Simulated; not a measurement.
**Run report: CoSi$_{2}$, geometry relaxation (part 1 of 2)**

The run: geometry relaxation of CoSi$_{2}$ (slab, 12 atoms in the cell). Method and program: DFT PBEsol, scalar-relativistic, plane waves, PAW, no spin polarisation.

The structure derives from an entry of the Crystallography Open Database. The input holds or restrains some coordinates. It belongs to a series of runs on one base structure; here: clean slab, lower half held.

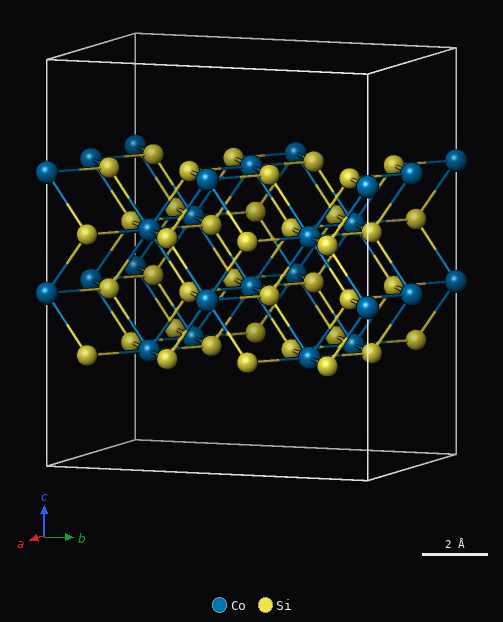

Figure 1. The input geometry (ball-and-stick view of the 2 × 2 repeat of the cell, with the vacuum cut short, seen slightly off an axis). An atom can appear more than once, as a periodic image.

Input file:
```yaml
crystal:
  lattice:
    - [3.7565103784, 0.0, 0.0]
    - [0.0, 5.3125079244, 0.0]
    - [0.0, 0.0, 22.6347655676]
  atoms:
    - { symbol: Co, position: [0.5, 0.5, 0.3755285194] }
    - { symbol: Si, position: [0.0, 0.75, 0.3755285194] }
    - { symbol: Si, position: [0.0, 0.25, 0.3755285194] }
    - { symbol: Co, position: [0.0, 0.0, 0.4585095065] }
    - { symbol: Si, position: [0.5, 0.25, 0.4585095065] }
    - { symbol: Si, position: [0.5, 0.75, 0.4585095065] }
    - { symbol: Co, position: [0.5, 0.5, 0.5414904935] }
    - { symbol: Si, position: [0.0, 0.75, 0.5414904935] }
    - { symbol: Si, position: [0.0, 0.25, 0.5414904935] }
    - { symbol: Co, position: [0.0, 0.0, 0.6244714806] }
    - { symbol: Si, position: [0.5, 0.25, 0.6244714806] }
    - { symbol: Si, position: [0.5, 0.75, 0.6244714806] }
basis:
  ecutwfc: 420
kpoints:
  mp_grid: { grid: [8, 6, 1] }
hamiltonian:
  xc: pbesol
scf:
  occupations: { method: gaussian, width: 0.1 }
output:
  forces: true
  eigenvalues: true
  write_density: true
  write_potential: true
  elf: true
  volumetric_format: npy
relax:
  adjacent_minimum: "off"
  f_tol: 0.03
  max_steps: 70
  constraints: [{ sites: [0, 1, 2, 3, 4, 5] }]
efield:
  axis: 3
  dipole_correction: true
  ramp_width: 0.04
```

Run on 2 threads of AMD EPYC (Zen 3), 32 GiB of memory available, shared host.

Launch command:
```bash
dft run input.yaml --threads 2 --pin off --max-ram 5120MiB --backend cpu --events-out ev --progress --plain --runs-dir out
```

The program's output:
```
Engine: dft, x86_64-unknown-linux-gnu
Pseudopotentials: kind: paw
Pseudopotential: Co, paw, valence charge 17, recommended cutoff 420 eV (normal), Co.paw
Pseudopotential: Si, paw, valence charge 4, recommended cutoff 420 eV (normal), Si.paw
Functional definition: PBEsol
  exchange = pbesol_x
  correlation = pbesol_c
Crystal: 12 atoms, lattice volume = 451.710 Å³
Basis set: ecut = 420 eV, 8835 PW (Γ), exchange–correlation on 54×72×320 points (8 copies of the dense FFT grid, shifted against one another)
Bands: 62, of which v1, the nominal top of the filled ones, is band 50 counted from 1 (49 counted from 0)
Symmetry: 4 space group operations
k-points: 20 of 48
Non-local potential: Co, projectors of the file, l = 0: 3, l = 1: 2, l = 2: 3, l = 3: 1
Non-local potential: Si, projectors of the file, l = 0: 2, l = 1: 2, l = 2: 2
PAW form: soft (Blöchl's): semilocal exchange-correlation on the pseudo side does not see the compensation charge
PAW frozen core: Co, regenerated for the run's functional, and the local potential with it (the file was generated under x = pbe(κ = 0.804, μ = 0.2195149727645171), c = pbe(β = 0.06672455060314922))
PAW frozen core: Si, regenerated for the run's functional, and the local potential with it (the file was generated under x = pbe(κ = 0.804, μ = 0.2195149727645171), c = pbe(β = 0.06672455060314922))
PAW one-centre angular grid: Co, 590 points (default); XC on 64 Gauss nodes
PAW one-centre angular grid: Si, 110 points (default); XC on 64 Gauss nodes
Initial density: superposition of atomic densities (neutral atoms: chi_scale 0, normalization atom), corrected by the library's trained network
Initial wavefunctions: pseudopotential atomic-orbital guess
Functional: x = pbesol(κ = 0.804, μ = 0.12345679012345678), c = pbesol(β = 0.046)
SCF iter   1: F=—  HF=-25345.937127 eV  |F-HF|=—  |Δ(HF+E_count)|=         —  Δρ=1.30e-2  dr2=8.26e-1  ethr=1.77e-3  p=0.000 e·Å  D=1.02e-13 V/Å  ΔV_dip=-0.00 eV  dr2_dipole=1.56e-7  V_vac-E_F(+/−)=4.97/4.97 eV  ⟨swp⟩=11.1  Hψ=7025  notcnv=0  defer=5
efield: sawtooth ramp at fractional position 0.9800 (placed from the atoms, in the widest stretch of the axis that holds none; the zero of the levels goes with the place), width 0.0400; the density the first Hamiltonian is built on has a dipole p = 0.000 e·Å; the dipole correction subtracts the counter field D = 1.02e-13 V/Å, which shifts the + side's vacuum level by -0.00 eV against the − side's; the planar-averaged density in the ramp window peaks in size at 8.5e-6 e/Å³
preconditioner: auto → LDOS  [metal: Δε(μ)=0.019 eV  Ē_g=6.351 eV  σ=0.100 eV  W_gap=0.11  n_scr=70 (ndim 8)  ℏωp=14.4 eV  f_vac=0.581  D(μ)=6.79/eV (n_scr^D=28)  β→1.0]
SCF iter   2: F=—  HF=-25345.917879 eV  |F-HF|=—  |Δ(HF+E_count)|=   1.92e-2  Δρ=1.39e-2  dr2=5.32e-1  ethr=8.26e-4  p=0.000 e·Å  D=2.04e-6 V/Å  ΔV_dip=-0.00 eV  dr2_dipole=6.64e-7  V_vac-E_F(+/−)=5.01/5.01 eV  ⟨swp⟩=2.4  Hψ=2027  notcnv=0  defer=97
SCF iter   3: F=—  HF=-25345.868067 eV  |F-HF|=—  |Δ(HF+E_count)|=   4.98e-2  Δρ=1.53e-3  dr2=1.26e-2  ethr=5.32e-4  p=0.000 e·Å  D=6.99e-6 V/Å  ΔV_dip=-0.00 eV  dr2_dipole=1.01e-7  V_vac-E_F(+/−)=5.01/5.01 eV  ⟨swp⟩=2.0  Hψ=1674  notcnv=0  defer=97
SCF iter   4: F=—  HF=-25345.873266 eV  |F-HF|=—  |Δ(HF+E_count)|=   5.20e-3  Δρ=7.78e-4  dr2=2.95e-3  ethr=1.26e-5  p=0.000 e·Å  D=2.39e-6 V/Å  ΔV_dip=-0.00 eV  dr2_dipole=5.98e-8  V_vac-E_F(+/−)=5.02/5.02 eV  ⟨swp⟩=2.4  Hψ=2129  notcnv=0  defer=97
SCF iter   5: F=—  HF=-25345.874358 eV  |F-HF|=—  |Δ(HF+E_count)|=   1.09e-3  Δρ=3.30e-4  dr2=2.95e-4  ethr=2.95e-6  p=0.000 e·Å  D=3.42e-6 V/Å  ΔV_dip=-0.00 eV  dr2_dipole=2.62e-8  V_vac-E_F(+/−)=5.02/5.02 eV  ⟨swp⟩=2.4  Hψ=1797  notcnv=0  defer=97
SCF iter   6: F=—  HF=-25345.874623 eV  |F-HF|=—  |Δ(HF+E_count)|=   2.65e-4  Δρ=9.97e-5  dr2=3.39e-5  ethr=2.95e-7  p=0.000 e·Å  D=1.37e-6 V/Å  ΔV_dip=-0.00 eV  dr2_dipole=2.09e-12  V_vac-E_F(+/−)=5.02/5.02 eV  ⟨swp⟩=2.3  Hψ=1951  notcnv=0  defer=97
SCF iter   7: F=-25345.874703 eV  HF=-25345.874696 eV  |F-HF|=7.57e-6  |Δ(HF+E_count)|=   7.26e-5  Δρ=3.57e-5  dr2=5.30e-6  ethr=2.25e-8  p=0.000 e·Å  D=8.33e-7 V/Å  ΔV_dip=-0.00 eV  dr2_dipole=2.55e-9  V_vac-E_F(+/−)=5.02/5.02 eV  ⟨swp⟩=23.6  Hψ=14762  notcnv=0
SCF 1 converged in 7 iterations: F = -25345.874703 eV  dr2 = 5.30e-6
  greatest PAW one-centre occupation: 1.001 electrons in one spin orbital (limit 2), on the Co atom at site 9 (counted from 0), in its partial waves of l = 1
relax step   1: F+E_penalty+E_count = -25345.87470322 eV  Δ(F+E_penalty+E_count) = +0.000e0 eV  max|allowed force component| = 3.241e-1 eV/Å  Δτ_max = 0.0000 Å  (7 SCF iters, dr2 threshold 2.25e-5 eV, accepted)
Initial density: handed on by an earlier stage of this run
Initial wavefunctions: those handed on with the density
iter 1 solved again at ethr=4.85e-6 eV; its pass at ethr=3.10e-3 eV (dr2=4.85e-3 eV) is discarded
SCF iter   1: F=—  HF=-25345.894553 eV  |F-HF|=—  |Δ(HF+E_count)|=         —  Δρ=8.29e-4  dr2=4.51e-3  ethr=4.85e-6  p=0.000 e·Å  D=1.37e-6 V/Å  ΔV_dip=-0.00 eV  dr2_dipole=9.76e-4  V_vac-E_F(+/−)=5.02/5.02 eV  ⟨swp⟩=3.1  Hψ=4128  notcnv=0  defer=100
efield: sawtooth ramp at fractional position 0.9800 (handed on by an earlier solve), width 0.0400; the density the first Hamiltonian is built on has a dipole p = 0.000 e·Å; the dipole correction subtracts the counter field D = 1.37e-6 V/Å, which shifts the + side's vacuum level by -0.00 eV against the − side's; the planar-averaged density in the ramp window peaks in size at 1.9e-6 e/Å³
preconditioner: auto → LDOS  [metal: Δε(μ)=0.035 eV  Ē_g=6.356 eV  σ=0.100 eV  W_gap=0.20  n_scr=70 (ndim 8)  ℏωp=14.4 eV  f_vac=0.580  D(μ)=7.65/eV (n_scr^D=36)  β→1.0]
SCF iter   2: F=—  HF=-25345.893968 eV  |F-HF|=—  |Δ(HF+E_count)|=   5.85e-4  Δρ=5.93e-4  dr2=1.14e-3  ethr=4.51e-6  p=0.001 e·Å  D=4.59e-4 V/Å  ΔV_dip=-0.01 eV  dr2_dipole=4.13e-7  V_vac-E_F(+/−)=5.01/5.02 eV  ⟨swp⟩=2.0  Hψ=1766  notcnv=0  defer=100
SCF iter   3: F=—  HF=-25345.893917 eV  |F-HF|=—  |Δ(HF+E_count)|=   5.13e-5  Δρ=4.69e-4  dr2=6.61e-4  ethr=1.14e-6  p=0.001 e·Å  D=2.83e-4 V/Å  ΔV_dip=-0.01 eV  dr2_dipole=1.26e-5  V_vac-E_F(+/−)=5.02/5.02 eV  ⟨swp⟩=2.2  Hψ=2113  notcnv=0  defer=100
SCF iter   4: F=—  HF=-25345.893886 eV  |F-HF|=—  |Δ(HF+E_count)|=   3.08e-5  Δρ=8.34e-5  dr2=4.48e-5  ethr=6.61e-7  p=0.001 e·Å  D=3.24e-4 V/Å  ΔV_dip=-0.01 eV  dr2_dipole=4.06e-6  V_vac-E_F(+/−)=5.02/5.02 eV  ⟨swp⟩=2.1  Hψ=1731  notcnv=0  defer=100
SCF iter   5: F=-25345.893886 eV  HF=-25345.893885 eV  |F-HF|=1.02e-6  |Δ(HF+E_count)|=   3.39e-7  Δρ=2.61e-5  dr2=5.39e-6  ethr=6.56e-9  p=0.001 e·Å  D=3.56e-4 V/Å  ΔV_dip=-0.01 eV  dr2_dipole=1.17e-6  V_vac-E_F(+/−)=5.02/5.02 eV  ⟨swp⟩=21.9  Hψ=13991  notcnv=0
SCF 2 converged in 5 iterations: F = -25345.893886 eV  dr2 = 5.39e-6
relax step   2: F+E_penalty+E_count = -25345.89388638 eV  Δ(F+E_penalty+E_count) = -1.918e-2 eV  max|allowed force component| = 1.713e-1 eV/Å  Δτ_max = 0.0250 Å  (5 SCF iters, dr2 threshold 6.56e-6 eV, accepted)
SCF iter   1: F=—  HF=-25345.901931 eV  |F-HF|=—  |Δ(HF+E_count)|=         —  Δρ=9.33e-4  dr2=4.74e-3  ethr=5.11e-5  p=0.001 e·Å  D=3.57e-4 V/Å  ΔV_dip=-0.01 eV  dr2_dipole=1.03e-3  V_vac-E_F(+/−)=5.01/5.02 eV  ⟨swp⟩=2.4  Hψ=2442  notcnv=0  defer=101
efield: sawtooth ramp at fractional position 0.9800 (handed on by an earlier solve), width 0.0400; the density the first Hamiltonian is built on has a dipole p = 0.001 e·Å; the dipole correction subtracts the counter field D = 3.57e-4 V/Å, which shifts the + side's vacuum level by -0.01 eV against the − side's; the planar-averaged density in the ramp window peaks in size at 2.4e-6 e/Å³
preconditioner: auto → LDOS  [metal: Δε(μ)=0.017 eV  Ē_g=6.368 eV  σ=0.100 eV  W_gap=0.09  n_scr=70 (ndim 8)  ℏωp=14.4 eV  f_vac=0.581  D(μ)=7.48/eV (n_scr^D=36)  β→1.0]
SCF iter   2: F=—  HF=-25345.901066 eV  |F-HF|=—  |Δ(HF+E_count)|=   8.64e-4  Δρ=6.34e-4  dr2=1.52e-3  ethr=4.74e-6  p=0.003 e·Å  D=1.09e-3 V/Å  ΔV_dip=-0.02 eV  dr2_dipole=5.30e-7  V_vac-E_F(+/−)=5.00/5.03 eV  ⟨swp⟩=3.6  Hψ=3089  notcnv=0  defer=101
SCF iter   3: F=—  HF=-25345.900750 eV  |F-HF|=—  |Δ(HF+E_count)|=   3.17e-4  Δρ=4.05e-4  dr2=5.51e-4  ethr=1.52e-6  p=0.002 e·Å  D=7.87e-4 V/Å  ΔV_dip=-0.02 eV  dr2_dipole=5.76e-6  V_vac-E_F(+/−)=5.01/5.03 eV  ⟨swp⟩=2.0  Hψ=2036  notcnv=0  defer=101
SCF iter   4: F=—  HF=-25345.900710 eV  |F-HF|=—  |Δ(HF+E_count)|=   3.98e-5  Δρ=9.55e-5  dr2=4.62e-5  ethr=5.51e-7  p=0.002 e·Å  D=8.34e-4 V/Å  ΔV_dip=-0.02 eV  dr2_dipole=1.70e-6  V_vac-E_F(+/−)=5.01/5.03 eV  ⟨swp⟩=2.0  Hψ=1650  notcnv=0  defer=101
SCF iter   5: F=—  HF=-25345.900710 eV  |F-HF|=—  |Δ(HF+E_count)|=   1.20e-7  Δρ=2.89e-5  dr2=5.25e-6  ethr=4.62e-8  p=0.002 e·Å  D=8.62e-4 V/Å  ΔV_dip=-0.02 eV  dr2_dipole=8.25e-7  V_vac-E_F(+/−)=5.01/5.03 eV  ⟨swp⟩=2.0  Hψ=1832  notcnv=0  defer=101
SCF iter   6: F=-25345.900718 eV  HF=-25345.900718 eV  |F-HF|=4.92e-7  |Δ(HF+E_count)|=   7.95e-6  Δρ=1.90e-5  dr2=1.27e-6  ethr=1.83e-9  p=0.002 e·Å  D=8.74e-4 V/Å  ΔV_dip=-0.02 eV  dr2_dipole=3.92e-8  V_vac-E_F(+/−)=5.01/5.03 eV  ⟨swp⟩=22.8  Hψ=12990  notcnv=0
SCF 3 converged in 6 iterations: F = -25345.900718 eV  dr2 = 1.27e-6
relax step   3: F+E_penalty+E_count = -25345.90071815 eV  Δ(F+E_penalty+E_count) = -6.832e-3 eV  max|allowed force component| = 4.354e-2 eV/Å  Δτ_max = 0.0262 Å  (6 SCF iters, dr2 threshold 1.83e-6 eV, accepted)
SCF iter   1: F=—  HF=-25345.901064 eV  |F-HF|=—  |Δ(HF+E_count)|=         —  Δρ=1.52e-4  dr2=1.80e-4  ethr=5.37e-7  p=0.002 e·Å  D=8.74e-4 V/Å  ΔV_dip=-0.02 eV  dr2_dipole=6.94e-6  V_vac-E_F(+/−)=5.01/5.03 eV  ⟨swp⟩=3.2  Hψ=3155  notcnv=0
efield: sawtooth ramp at fractional position 0.9800 (handed on by an earlier solve), width 0.0400; the density the first Hamiltonian is built on has a dipole p = 0.002 e·Å; the dipole correction subtracts the counter field D = 8.74e-4 V/Å, which shifts the + side's vacuum level by -0.02 eV against the − side's; the planar-averaged density in the ramp window peaks in size at 2.3e-6 e/Å³
preconditioner: auto → LDOS  [metal: Δε(μ)=0.019 eV  Ē_g=6.365 eV  σ=0.100 eV  W_gap=0.11  n_scr=70 (ndim 8)  ℏωp=14.4 eV  f_vac=0.581  D(μ)=7.49/eV (n_scr^D=36)  β→1.0]
SCF iter   2: F=—  HF=-25345.901076 eV  |F-HF|=—  |Δ(HF+E_count)|=   1.14e-5  Δρ=1.63e-4  dr2=1.50e-4  ethr=1.80e-7  p=0.002 e·Å  D=9.20e-4 V/Å  ΔV_dip=-0.02 eV  dr2_dipole=4.31e-7  V_vac-E_F(+/−)=5.01/5.03 eV  ⟨swp⟩=2.5  Hψ=2433  notcnv=0
SCF iter   3: F=—  HF=-25345.901052 eV  |F-HF|=—  |Δ(HF+E_count)|=   2.35e-5  Δρ=5.79e-5  dr2=1.28e-5  ethr=1.50e-7  p=0.002 e·Å  D=8.97e-4 V/Å  ΔV_dip=-0.02 eV  dr2_dipole=1.68e-7  V_vac-E_F(+/−)=5.01/5.03 eV  ⟨swp⟩=2.5  Hψ=1997  notcnv=0
SCF iter   4: F=—  HF=-25345.900831 eV  |F-HF|=—  |Δ(HF+E_count)|=   2.21e-4  Δρ=3.18e-5  dr2=4.33e-6  ethr=1.28e-8  p=0.002 e·Å  D=8.97e-4 V/Å  ΔV_dip=-0.02 eV  dr2_dipole=2.22e-7  V_vac-E_F(+/−)=5.01/5.03 eV  ⟨swp⟩=2.9  Hψ=2143  notcnv=0
SCF iter   5: F=—  HF=-25345.900832 eV  |F-HF|=—  |Δ(HF+E_count)|=   3.62e-7  Δρ=1.88e-5  dr2=1.49e-6  ethr=4.33e-9  p=0.002 e·Å  D=9.00e-4 V/Å  ΔV_dip=-0.02 eV  dr2_dipole=9.12e-8  V_vac-E_F(+/−)=5.01/5.03 eV  ⟨swp⟩=1.1  Hψ=1169  notcnv=0
SCF iter   6: F=-25345.900832 eV  HF=-25345.900832 eV  |F-HF|=4.25e-7  |Δ(HF+E_count)|=   5.33e-7  Δρ=3.20e-6  dr2=4.98e-8  ethr=1.00e-10  p=0.002 e·Å  D=9.02e-4 V/Å  ΔV_dip=-0.02 eV  dr2_dipole=3.30e-9  V_vac-E_F(+/−)=5.01/5.03 eV  ⟨swp⟩=16.7  Hψ=11515  notcnv=0
SCF 4 converged in 6 iterations: F = -25345.900832 eV  dr2 = 4.98e-8
relax step   4: F+E_penalty+E_count = -25345.90083247 eV  Δ(F+E_penalty+E_count) = -1.143e-4 eV  max|allowed force component| = 6.859e-3 eV/Å  Δτ_max = 0.0036 Å  (6 SCF iters, accepted)
```

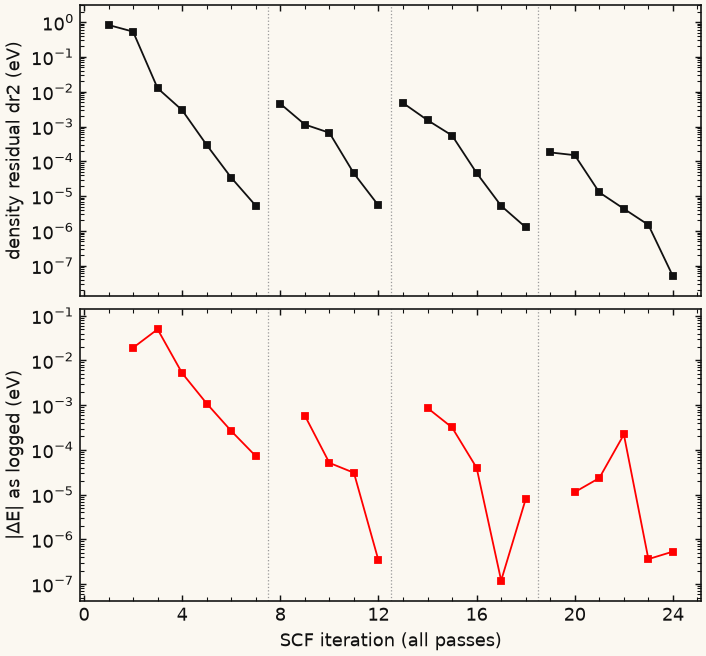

Figure 2. Convergence of the self-consistent field: density residual dr2 and size of the energy change against the SCF iteration. The dotted lines part the SCF passes of the relaxation: geometry steps, rejected trials and re-solves on a re-selected basis. The passes take 7, 5, 6 and 6 iterations.

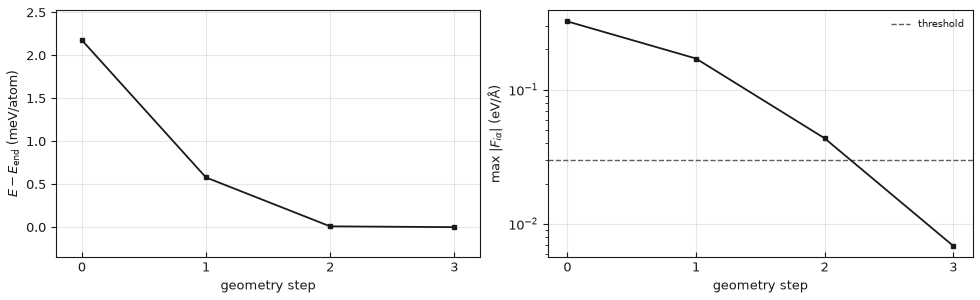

Figure 3. Progress of the restrained relaxation, step by step (the first geometry is step 0 here and step 1 in the log).

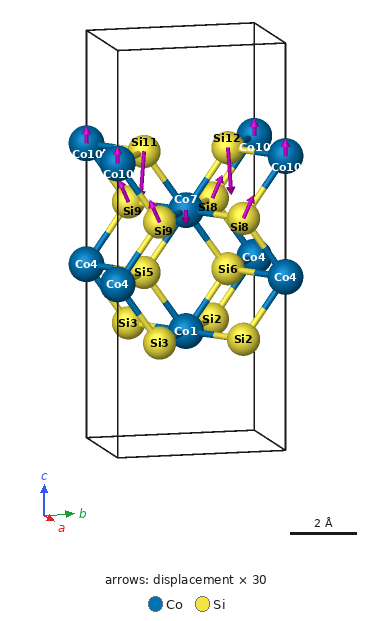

Figure 4. The starting structure with the displacements as pink arrows, magnified 30 times (ball-and-stick view of the cell of the calculation, with the vacuum cut short, seen slightly off an axis). After 3 geometry steps the energy has fallen by 2.2 meV per atom. Largest force component left free by the constraints: 0.32 eV/Å at the start, 0.0069 eV/Å at the end. The largest moves, 0.050 Å, are those of Si11 and Si12. Largest moves by element: Si 0.050 Å, Co 0.018 Å. The cell stays as it was. Among the contacts that change: Co7–Si11 2.300 → 2.275 Å, Co4–Si8 2.300 → 2.314 Å, Si5–Co7 2.300 → 2.287 Å. Among the angles that change: Si11–Co10–Si12 180.0° → 176.6°. (Atoms are counted from 1 in the order of the input.)
